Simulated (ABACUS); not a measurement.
# Ge: geometry relaxation (part 2 of 2)

Continued. System: Ge (Fd-3m, 2 atoms in the cell). Method: Kohn-Sham DFT of a periodic cell, SCAN, SG15 ONCV 1.2 PBE, no spin polarisation (ABACUS 3.10.1); cutoff 1360.57 eV, 6×6×6 k-mesh, fermi-dirac of 0.05 eV. The structure derives from an entry of the Crystallography Open Database.

Output, continued
```
----------------------------------------------------------
 E_KohnSham     -281.5077967738      -3830.1100675499
 E_Harris       -281.5077932587      -3830.1100197241
 E_Fermi        0.7978085732         10.8547425088
----------------------------------------------------------

 LCAO ALGORITHM --------------- ION=   1  ELEC=  10--------------------------------

 Density error is 1.22156832861e-08
----------------------------------------------------------
     Energy           Rydberg                 eV
----------------------------------------------------------
 E_KohnSham     -281.5077967739      -3830.1100675508
 E_KS(sigma->0) -281.5077700932      -3830.1097045409
 E_Harris       -281.5077969627      -3830.1100701204
 E_band         -16.6815206590       -226.9637322668
 E_one_elec     -129.6775586592      -1764.3537004941
 E_Hartree      78.9243732406        1073.8211871514
 E_xc           -33.2537997930       -452.4411573356
 E_Ewald        -197.5007582009      -2687.1356708528
 E_entropy(-TS) -0.0000533614        -0.0007260198
 E_descf        0.0000000000         0.0000000000
 E_exx          0.0000000000         0.0000000000
 E_Fermi        0.7978086521         10.8547435818
----------------------------------------------------------

 charge density convergence is achieved
 final etot is -3830.1100676 eV
 EFERMI = 10.854743582 eV

 STATE ENERGY(eV) AND OCCUPATIONS    NSPIN == 1
[... levels at 16 further k points ...]

 correction force for each atom along direction 1 is -3.24631e-06
 correction force for each atom along direction 2 is 4.74115e-06
 correction force for each atom along direction 3 is -3.47210e-08
------------------------------------------------------------------------------------------
 TOTAL-FORCE (eV/Angstrom)
------------------------------------------------------------------------------------------
                       Ge1         0.0000000000         0.0000000000         0.0000000000
                       Ge2         0.0000000000         0.0000000000         0.0000000000
------------------------------------------------------------------------------------------

----------------------------------------------------------------
 TOTAL-STRESS (KBAR)
----------------------------------------------------------------
       -10.4451706140         0.0000000000         0.0000000000
        -0.0000000000       -10.4451706140         0.0000000000
         0.0000000000        -0.0000000000       -10.4451706140
----------------------------------------------------------------
 TOTAL-PRESSURE: -10.445171 KBAR

 Largest gradient in force is 0.000000 eV/A.
 Threshold is 0.010000 eV/A.

 Largest gradient in stress is 10.445171 kbar.
 Threshold is 0.500000 kbar.

 Relaxation is not converged yet!
DIRECT COORDINATES
    atom                   x                   y                   z     mag                  vx                  vy                  vz
taud_Ge1            0.2500000000        0.2500000000        0.2500000000  0.0000        0.0000000000        0.0000000000        0.0000000000
taud_Ge2            0.5000000000        0.5000000000        0.5000000000  0.0000        0.0000000000        0.0000000000        0.0000000000

                          Volume (Bohr^3) = 298.836466
                             Volume (A^3) = 44.282942

 Lattice vectors: (Cartesian coordinate: in unit of a_0)
            -0.496310           -0.000000           +0.496310
            +0.000000           +0.496310           +0.496310
            -0.496310           +0.496310           +0.000000
 Reciprocal vectors: (Cartesian coordinate: in unit of 2 pi/a_0)
            -1.007434           -1.007434           +1.007434
            +1.007434           +1.007434           +1.007434
            -1.007434           +1.007434           -1.007434

 -------------------------------------------
 STEP OF RELAXATION : 2
 -------------------------------------------

[... set-up of the moved cell ...]

 LCAO ALGORITHM --------------- ION=   2  ELEC=   1--------------------------------

 Density error is 0.001646954591
----------------------------------------------------------
     Energy           Rydberg                 eV
----------------------------------------------------------
 E_KohnSham     -281.5073972358      -3830.1046315558
 E_Harris       -281.3827206634      -3828.4083197640
 E_Fermi        0.8246425173         11.2198370483
----------------------------------------------------------

[... 5 further cycles ...]
 LCAO ALGORITHM --------------- ION=   2  ELEC=   7--------------------------------

 Density error is 0.000000069520
----------------------------------------------------------
     Energy           Rydberg                 eV
----------------------------------------------------------
 E_KohnSham     -281.5078995146      -3830.1114654096
 E_KS(sigma->0) -281.5078888102      -3830.1113197686
 E_Harris       -281.5079005923      -3830.1114800726
 E_band         -16.0513340742       -218.3896039105
 E_one_elec     -127.3540047564      -1732.7401278056
 E_Hartree      78.0978881759        1062.5762809584
 E_xc           -33.2826931020       -452.8342709719
 E_Ewald        -198.9690684233      -2707.1130563086
 E_entropy(-TS) -0.0000214088        -0.0002912819
 E_descf        0.0000000000         0.0000000000
 E_exx          0.0000000000         0.0000000000
 E_Fermi        0.8292136475         11.2820304654
----------------------------------------------------------

 charge density convergence is achieved
 final etot is -3830.11146540956 eV
 EFERMI = 11.28203046539 eV

 STATE ENERGY(eV) AND OCCUPATIONS    NSPIN == 1
[... levels at 16 further k points ...]

 correction force for each atom along direction 1 is 0.000004
 correction force for each atom along direction 2 is -0.000009
 correction force for each atom along direction 3 is -0.000014
------------------------------------------------------------------------------------------
 TOTAL-FORCE (eV/Angstrom)
------------------------------------------------------------------------------------------
                       Ge1         0.0000000000         0.0000000000         0.0000000000
                       Ge2         0.0000000000         0.0000000000         0.0000000000
------------------------------------------------------------------------------------------

----------------------------------------------------------------
 TOTAL-STRESS (KBAR)
----------------------------------------------------------------
         6.4492070879        -0.0000000000        -0.0000000000
        -0.0000000000         6.4492070879         0.0000000000
         0.0000000000         0.0000000000         6.4492070879
----------------------------------------------------------------
 TOTAL-PRESSURE: 6.449207 KBAR

 Largest gradient in force is 0.000000 eV/A.
 Threshold is 0.010000 eV/A.

 Largest gradient in stress is 6.449207 kbar.
 Threshold is 0.500000 kbar.

 Relaxation is not converged yet!
DIRECT COORDINATES
    atom                   x                   y                   z     mag                  vx                  vy                  vz
taud_Ge1            0.2500000000        0.2500000000        0.2500000000  0.0000        0.0000000000        0.0000000000        0.0000000000
taud_Ge2            0.5000000000        0.5000000000        0.5000000000  0.0000        0.0000000000        0.0000000000        0.0000000000

                          Volume (Bohr^3) = 301.261149
                             Volume (A^3) = 44.642243

 Lattice vectors: (Cartesian coordinate: in unit of a_0)
            -0.497649           -0.000000           +0.497649
            +0.000000           +0.497649           +0.497649
            -0.497649           +0.497649           +0.000000
 Reciprocal vectors: (Cartesian coordinate: in unit of 2 pi/a_0)
            -1.004724           -1.004724           +1.004724
            +1.004724           +1.004724           +1.004724
            -1.004724           +1.004724           -1.004724

 -------------------------------------------
 STEP OF RELAXATION : 3
 -------------------------------------------

[... set-up of the moved cell ...]

 LCAO ALGORITHM --------------- ION=   3  ELEC=   1--------------------------------

 Density error is 0.001117042136
----------------------------------------------------------
     Energy           Rydberg                 eV
----------------------------------------------------------
 E_KohnSham     -281.5078859740      -3830.1112811812
 E_Harris       -281.5578760676      -3830.7914312978
 E_Fermi        0.8198911438         11.1551912961
----------------------------------------------------------

[... 5 further cycles ...]
 LCAO ALGORITHM --------------- ION=   3  ELEC=   7--------------------------------

 Density error is 0.000000027352
----------------------------------------------------------
     Energy           Rydberg                 eV
----------------------------------------------------------
 E_KohnSham     -281.5079514646      -3830.1121722261
 E_KS(sigma->0) -281.5079368197      -3830.1119729720
 E_Harris       -281.5079501858      -3830.1121548265
 E_band         -16.2821900539       -221.5305606517
 E_one_elec     -128.2001310016      -1744.2522659680
 E_Hartree      78.3980713100        1066.6604820264
 E_xc           -33.2720295930       -452.6891864888
 E_Ewald        -198.4338328903      -2699.8308032875
 E_entropy(-TS) -0.0000292898        -0.0003985082
 E_descf        0.0000000000         0.0000000000
 E_exx          0.0000000000         0.0000000000
 E_Fermi        0.8180300791         11.1298702117
----------------------------------------------------------

 charge density convergence is achieved
 final etot is -3830.11217222615 eV
 EFERMI = 11.12987021172 eV

 STATE ENERGY(eV) AND OCCUPATIONS    NSPIN == 1
 1/16 kpoint (Cartesian) = 0.00000 0.00000 0.00000 (1271 pws)
       1     -13.287225       0.009259
       2     -13.287224       0.009259
       3     -13.287224       0.009259
       4     -13.215580       0.009259
       5     -13.215580       0.009259
       6     -12.983136       0.009259
       7     -12.983136       0.009259
       8     -12.983136       0.009259
       9     -12.938487       0.009259
      10     -12.938487       0.009259
      11      -2.324502       0.009259
      12      10.956701       0.008978
      13      10.956701       0.008978
      14      10.956701       0.008978
      15      11.295238       0.000327
      16      13.706327       0.000000
      17      13.706327       0.000000
      18      13.706327       0.000000

 2/16 kpoint (Cartesian) = -0.16745 0.16745 0.16745 (1280 pws)
       1     -13.298497       0.074074
       2     -13.298497       0.074074
       3     -13.280505       0.074074
       4     -13.197082       0.074074
       5     -13.197082       0.074074
       6     -12.992319       0.074074
       7     -12.992319       0.074074
       8     -12.989354       0.074074
       9     -12.932647       0.074074
      10     -12.932647       0.074074
      11      -1.989462       0.074074
      12       7.714702       0.074074
      13      10.406547       0.074074
      14      10.406547       0.074074
      15      12.159579       0.000000
      16      14.440701       0.000000
      17      14.440701       0.000000
      18      15.587989       0.000000

 3/16 kpoint (Cartesian) = -0.33491 0.33491 0.33491 (1285 pws)
       1     -13.310330       0.074074
       2     -13.310330       0.074074
       3     -13.269833       0.074074
       4     -13.174576       0.074074
       5     -13.174576       0.074074
       6     -13.002689       0.074074
       7     -13.000012       0.074074
       8     -13.000012       0.074074
       9     -12.928491       0.074074
      10     -12.928491       0.074074
      11      -1.035144       0.074074
      12       4.634235       0.074074
      13       9.715726       0.074074
      14       9.715726       0.074074
      15      11.576969       0.000010
      16      15.055256       0.000000
      17      15.055256       0.000000
      18      18.928908       0.000000

 4/16 kpoint (Cartesian) = -0.50236 0.50236 0.50236 (1282 pws)
       1     -13.313838       0.037037
       2     -13.313838       0.037037
       3     -13.264816       0.037037
       4     -13.167947       0.037037
       5     -13.167947       0.037037
       6     -13.009292       0.037037
       7     -12.999086       0.037037
       8     -12.999086       0.037037
       9     -12.929058       0.037037
      10     -12.929058       0.037037
      11      -0.166897       0.037037
      12       3.039943       0.037037
      13       9.455959       0.037037
      14       9.455959       0.037037
      15      11.343737       0.000507
      16      15.049115       0.000000
      17      15.049115       0.000000
      18      19.809996       0.000000

 5/16 kpoint (Cartesian) = 0.00000 0.00000 0.33491 (1284 pws)
       1     -13.297350       0.055556
       2     -13.297350       0.055556
       3     -13.290479       0.055556
       4     -13.196194       0.055556
       5     -13.177213       0.055556
       6     -13.037234       0.055556
       7     -12.964493       0.055556
       8     -12.964493       0.055556
       9     -12.956208       0.055556
      10     -12.926855       0.055556
      11      -1.855880       0.055556
      12       7.720384       0.055556
      13       9.606812       0.055556
      14       9.606812       0.055556
      15      12.817154       0.000000
      16      14.094302       0.000000
      17      15.675785       0.000000
      18      15.675785       0.000000

 6/16 kpoint (Cartesian) = -0.16745 0.16745 0.50236 (1283 pws)
       1     -13.318845       0.222222
       2     -13.308916       0.222222
       3     -13.269063       0.222222
       4     -13.172050       0.222222
       5     -13.146367       0.222222
       6     -13.067330       0.222222
       7     -12.984601       0.222222
       8     -12.972583       0.222222
       9     -12.940614       0.222222
      10     -12.917444       0.222222
      11      -1.095353       0.222222
      12       5.345944       0.222222
      13       8.590351       0.222222
      14       8.953881       0.222222
      15      13.024086       0.000000
      16      14.402041       0.000000
      17      16.622408       0.000000
      18      16.763187       0.000000

[... levels at 10 further k points ...]

 correction force for each atom along direction 1 is 0.000001
 correction force for each atom along direction 2 is -0.000004
 correction force for each atom along direction 3 is -0.000009
------------------------------------------------------------------------------------------
 TOTAL-FORCE (eV/Angstrom)
------------------------------------------------------------------------------------------
                       Ge1         0.0000000000         0.0000000000         0.0000000000
                       Ge2         0.0000000000         0.0000000000         0.0000000000
------------------------------------------------------------------------------------------

----------------------------------------------------------------
 TOTAL-STRESS (KBAR)
----------------------------------------------------------------
        -0.0037449625         0.0000000000        -0.0000000000
         0.0000000000        -0.0037449625         0.0000000000
        -0.0000000000         0.0000000000        -0.0037449625
----------------------------------------------------------------
 TOTAL-PRESSURE: -0.003745 KBAR

 Largest gradient in force is 0.000000 eV/A.
 Threshold is 0.010000 eV/A.

 Largest gradient in stress is 0.003745 kbar.
 Threshold is 0.500000 kbar.

 Relaxation is converged!

 --------------------------------------------
 !FINAL_ETOT_IS -3830.1121722261464129 eV
 --------------------------------------------
```

Trajectory as extended XYZ (Å, eV, eV/Å), 3 frames, from step=0 to step=2
```
2
Lattice="-2.8289 0.0000 2.8289 0.0000 2.8289 2.8289 -2.8289 2.8289 0.0000" Properties=species:S:1:pos:R:3:forces:R:3 step=0 energy=-3830.11007 pressure_GPa=-1.04
Ge   -1.4145    1.4145    1.4145    0.0000   0.0000   0.0000
Ge   -2.8289    2.8289    2.8289    0.0000   0.0000   0.0000
2
Lattice="-2.8080 -0.0000 2.8080 0.0000 2.8080 2.8080 -2.8080 2.8080 0.0000" Properties=species:S:1:pos:R:3:forces:R:3 step=1 energy=-3830.11147 pressure_GPa=0.64
Ge   -1.4040    1.4040    1.4040    0.0000   0.0000   0.0000
Ge   -2.8080    2.8080    2.8080    0.0000   0.0000   0.0000
2
Lattice="-2.8156 -0.0000 2.8156 0.0000 2.8156 2.8156 -2.8156 2.8156 0.0000" Properties=species:S:1:pos:R:3:forces:R:3 step=2 energy=-3830.11217 pressure_GPa=-0.00
Ge   -1.4078    1.4078    1.4078    0.0000   0.0000   0.0000
Ge   -2.8156    2.8156    2.8156    0.0000   0.0000   0.0000
```

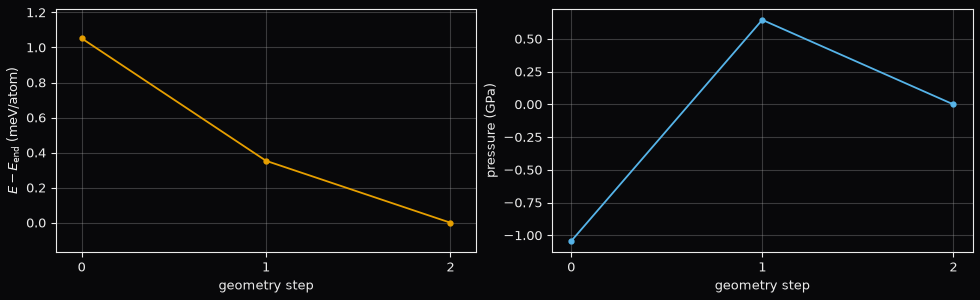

Fig. 1: Progress of the relaxation, step by step (steps are counted from 0). The energy falls by 1.1 meV per atom in 2 geometry steps. All forces vanish by symmetry, so only the cell relaxes. Pressure: −1.04 GPa at the start and 0.00 GPa at the end. No atom moves by more than 0.005 Å relative to the cell. Cell: a = b = c 5.658 → 5.631 Å (−0.5 %). Volume −1.4 %. Among the contacts that change: Ge1–Ge2 2.450 → 2.438 Å. The space group stays Fd-3m (No. 227). (Atoms are counted from 1 in the order of the input.)

The run was set up as follows.

Input file
```
INPUT_PARAMETERS
suffix              Ge
calculation         cell-relax
basis_type          lcao
pseudo_dir          ./
orbital_dir         ./
latname             fcc
symmetry            1
dft_functional      scan
ecutwfc             100
pseudo_rcut         10
nspin               1
nbands              18
ks_solver           scalapack_gvx
smearing_method     fd
smearing_sigma      0.00367493
scf_thr             1e-07
scf_nmax            100
mixing_type         broyden
mixing_beta         0.7
cal_force           1
cal_stress          1
mixing_tau          1
out_mul             1
relax_nmax          60
force_thr_ev        0.01
relax_method        cg
out_stru            1
stress_thr          0.5
```

File STRU
```
ATOMIC_SPECIES
Ge 72.6300 Ge_ONCV_PBE-1.2.upf

NUMERICAL_ORBITAL
Ge_confined-atom_7au_2s2p2d.orb

LATTICE_CONSTANT
10.6917302624

ATOMIC_POSITIONS
Direct

Ge
0.0
2
0.2500000000 0.2500000000 0.2500000000 1 1 1
0.5000000000 0.5000000000 0.5000000000 1 1 1
```

File KPT
```
K_POINTS
0
Gamma
6 6 6 0 0 0
```

Launch command:
```bash
OMP_NUM_THREADS=1 mpirun -np 4 abacus > log
```

Summary

```json
{"quantity": "outcome", "value": "converged"}
{"quantity": "space group (tolerance 0.01 Å)", "value": "Fd-3m (227)"}
{"quantity": "electrons treated", "value": "28"}
{"quantity": "free energy", "value": "−3830.1122 eV"}
{"quantity": "Fermi energy", "value": "11.130 eV"}
{"quantity": "pressure", "value": "0.00 GPa"}
{"quantity": "final volume", "value": "44.64 Å³"}
{"quantity": "largest force (length of the vector) at the end", "value": "under 0.001 eV/Å"}
{"quantity": "final cell", "value": "a = 3.982 Å, b = 3.982 Å, c = 3.982 Å, α = 60.00°, β = 60.00°, γ = 60.00°"}
{"quantity": "hardware", "value": "4 threads of Intel Xeon @ 2.50GHz (Skylake/Cascade Lake), 16 GiB of memory available, shared host"}
```

Remarks

Points of doubt noted for this run: home made orbitals.
